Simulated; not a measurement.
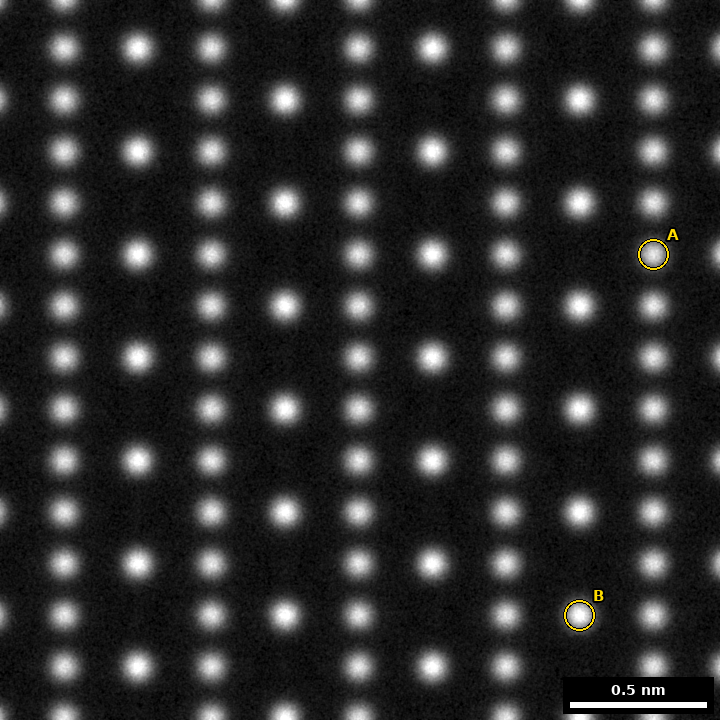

Z-contrast image of ThB2Pt2C (I4/mmm, No. 139) along [100]. Simulation: incoherent imaging, intensity Z^1.7 per atom, probe width 0.71 Å, thin sample. The probe carries 15 % of its weight in a tail 2.5 times as wide. The display is stretched by a gamma of 0.65; percentages refer to the linear signal. Shot noise was added. Structure used: coordinates from a relaxation at fixed volume with DFT PBEsol, scalar-relativistic, plane waves, PAW.

```
CELL_PARAMETERS angstrom
3.79727 0.00000 0.00000
0.00000 3.79727 0.00000
0.00000 0.00000 10.85073
ATOMIC_POSITIONS crystal
B 0.50000 0.50000 0.13748
B 0.00000 0.00000 0.36252
C 0.50000 0.50000 0.00000
Pt 0.50000 0.00000 0.25000
Pt 0.00000 0.50000 0.25000
Th 0.00000 0.00000 0.00000
B 0.00000 0.00000 0.63748
B 0.50000 0.50000 0.86252
C 0.00000 0.00000 0.50000
Pt 0.00000 0.50000 0.75000
Pt 0.50000 0.00000 0.75000
Th 0.50000 0.50000 0.50000
```

Question: Name the elements in each circled column.

Answer: A: Pt (1 Pt per 3.80 Å along the beam; about 80 % of the brightest peak). B: Th (1 Th per 3.80 Å along the beam; the brightest kind). Brightness is counted from the darkest point of the image.

The PBEsol fixed-volume relaxation behind this (6 atoms in its input) took 92 s (wall time) on 4 threads (processor not recorded). The program was a development build.
